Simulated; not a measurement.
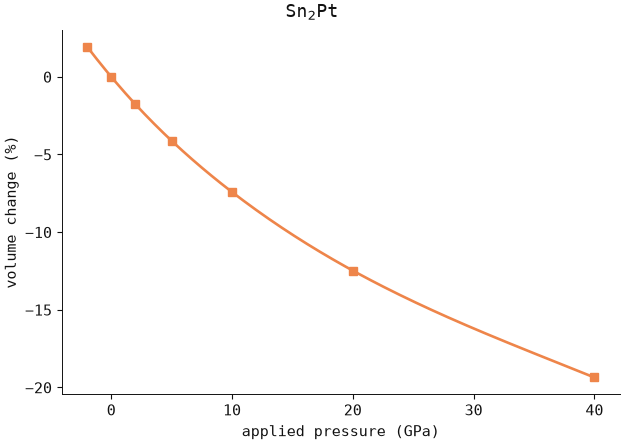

The plot gives the computed volume change against applied pressure for Sn₂Pt, space group Fm-3m (No. 225).

Structure:
```cif
data_structure
_symmetry_space_group_name_H-M 'P 1'
_symmetry_Int_Tables_number 1
_cell_length_a 4.5645
_cell_length_b 4.5645
_cell_length_c 4.5645
_cell_angle_alpha 60.000
_cell_angle_beta 60.000
_cell_angle_gamma 60.000
_cell_volume 67.25
loop_
_atom_site_label
_atom_site_type_symbol
_atom_site_fract_x
_atom_site_fract_y
_atom_site_fract_z
_atom_site_occupancy
Sn1 Sn 0.25000 0.25000 0.25000 1
Sn2 Sn 0.75000 0.75000 0.75000 1
Pt1 Pt 0.00000 0.00000 0.00000 1
```

Computed with an electronic-structure code: volume, enthalpy and cell of a crystal along a series of hydrostatic pressures at zero temperature, keeping its symmetry; changes are against the given cell; the k mesh follows the cell and the gap; plane waves with PAW datasets, Γ-centred k mesh; energies extrapolated to zero smearing. Level: PBEsol, no spin polarisation.

```csv
setting,value
wave cutoff,420 eV
occupations,Gaussian
k mesh at zero pressure,12×12×12
smearing width at zero pressure,0.1 eV
```

From this curve and the settings, what does the calculation give for the change of a and enthalpy change at the same points?

The change of a falls from 0.64 % at applied pressure −2 GPa to −6.92 % at 40 GPa. The enthalpy change rises from −0.28 eV/atom at applied pressure −2 GPa to 4.95 eV/atom at 40 GPa.

| applied pressure (GPa) | change of a (%) | enthalpy change (eV/atom) |
| --- | --- | --- |
| −2 | 0.64 | −0.28 |
| 0 | 0.00 | 0.00 |
| 2 | −0.59 | 0.28 |
| 5 | −1.39 | 0.68 |
| 10 | −2.54 | 1.34 |
| 20 | −4.35 | 2.60 |
| 40 | −6.92 | 4.95 |

Time and hardware: 7 timed runs behind this (inputs of 3 atoms) took 19 to 36 s of wall time each (median 31 s), on one thread of Arm Neoverse V1 (where recorded). Of these: PBEsol cell relaxation, 36 s. Launch command of the longest: `dft run input.yaml --threads 1 --pin off --max-ram 3072MiB --backend cpu --events-out ev --progress --plain --runs-dir out`. Some hosts were shared with other jobs. The program was a development build.
